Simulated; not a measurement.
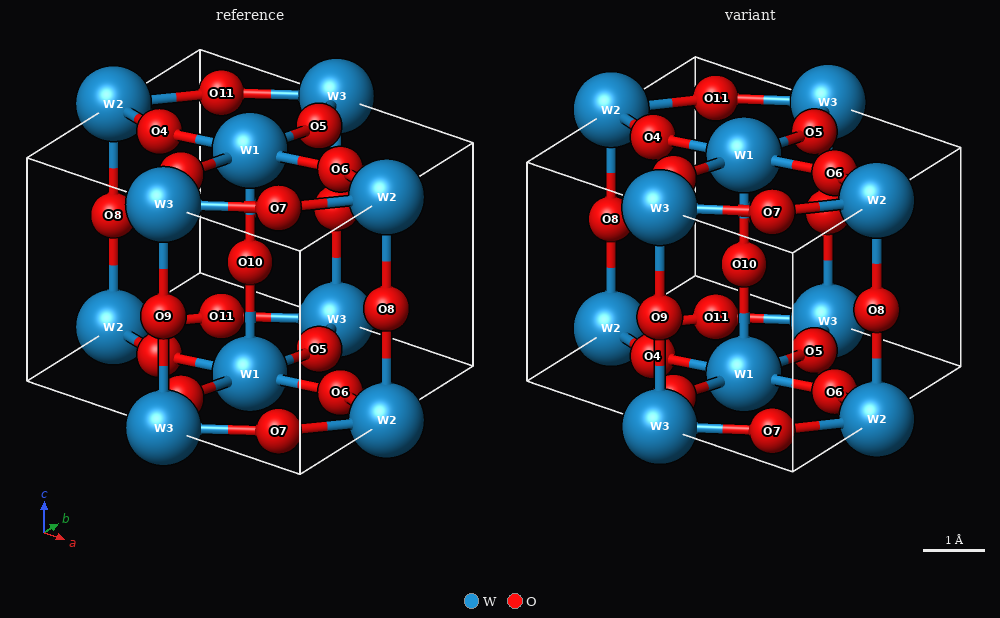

Left: solid WO$_{3}$ (set up in P6/mmm). Right: the same structure after one change, at the same scale. The picture is a ball-and-stick view of the cell of the calculation, seen slightly off an axis.

The calculation used DFT PBE+U, scalar-relativistic, plane waves, PAW. Settings: plane-wave cutoff 420 eV; k-point mesh 6 × 6 × 8; occupations gaussian; smearing width 0.02 eV; U W 6.2 eV; no spin polarisation.

The crystal is put under a hydrostatic pressure of 15 GPa. Cell and atoms are relaxed at that pressure.

Question: What does the change do?

Answer: Energy change: +49.5 meV per atom. The pressure goes from 0.0 to 15.1 GPa. The gap on the k-mesh goes from 1.11 to 1.22 eV. The drawn cell changes as follows: a = b 7.443 → 7.241 Å (−2.7 %), c 3.827 → 3.751 Å (−2.0 %); the volume changes by −7.2 %. The largest moves relative to the cell, 0.059 Å, are those of O atoms. W stays in place. Near-neighbour distances before and after: O–W 1.916 → 1.876 to 1.880 Å. The space group stays P6/mmm (No. 191).

Cost: of two of the runs behind this (inputs of 12 atoms), the shorter took 75 s of wall time and the longer 2.5 min, on 2 threads of Intel Xeon Platinum 8375C (Ice Lake) or Intel Xeon at 2.5 GHz (Skylake/Cascade Lake). Among them: PBE+U cell relaxation, 75 s. The hosts were shared, so the times are rough. The program was a development build.
